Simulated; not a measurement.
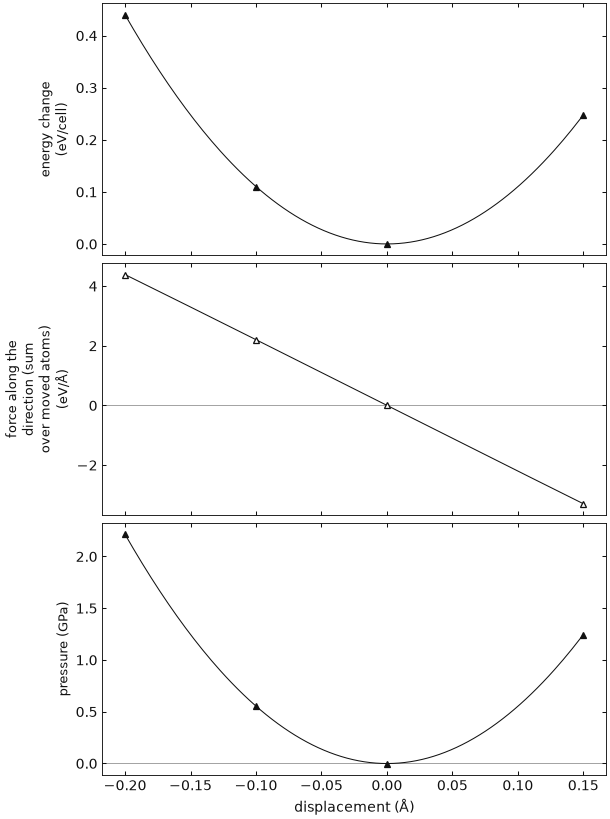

Figure. Energy change, force along the direction (sum over moved atoms) and pressure against displacement for TiSi₂, space group Cmcm (No. 63).

The energy rises on both sides of the starting structure, which is therefore the lowest of these points. The energy change is 0.4398 eV/cell at displacement −0.20 Å and 0.2477 eV/cell at 0.15 Å; the lowest computed point is at displacement 0.00 Å (0.0000 eV/cell), and no other minimum shows among the points. The force along the direction (sum over moved atoms) falls from 4.39 eV/Å at displacement −0.20 Å to −3.30 eV/Å at 0.15 Å, and changes sign near 0.00 Å. The pressure goes from 2.213 GPa at displacement −0.20 Å to 1.245 GPa at 0.15 Å, not monotonically, with a low of −0.002 GPa at 0.00 Å.

Computed with an electronic-structure code: all atoms of one element of a crystal moved along a line, all else fixed, by plane-wave density functional theory with PAW datasets, free energies less that of the undisturbed cell, pressure positive in compression; scalar-relativistic. Level: PBE, no spin polarisation.

```json
{"setting": "wave cutoff", "value": "420 eV"}
{"setting": "k mesh", "value": "14×14×14"}
{"setting": "occupations", "value": "Gaussian"}
{"setting": "smearing width", "value": "0.15 eV"}
{"setting": "k shift", "value": "(0, 0, 0) (mesh steps)"}
{"setting": "start", "value": "relaxed"}
{"setting": "moved element", "value": "Si"}
{"setting": "direction", "value": "(0, 0, 1) (Cartesian unit vector)"}
```

Starting cell:
```yaml
crystal:
  lattice:
    - [1.77380, -6.78034, 0.00000]
    - [1.77380, 6.78034, 0.00000]
    - [0.00000, 0.00000, 3.57922]
  atoms:
    - { symbol: Ti, position: [0.89682, 0.10318, 0.75000] }
    - { symbol: Ti, position: [0.10318, 0.89682, 0.25000] }
    - { symbol: Si, position: [0.55915, 0.44085, 0.75000] }
    - { symbol: Si, position: [0.44085, 0.55915, 0.25000] }
    - { symbol: Si, position: [0.24983, 0.75017, 0.75000] }
    - { symbol: Si, position: [0.75017, 0.24983, 0.25000] }
```

Timing: 4 of the runs behind this (PBE single point; inputs of 6 atoms) took 23 to 37 s of wall time each, on one thread of AMD EPYC 9R45 (Zen 5). Launch command: `dft run input.yaml --threads 1 --pin off --max-ram 2560MiB --backend cpu --events-out ev --progress --plain --runs-dir out`. The hosts were shared, so the times are rough. The program was a development build.
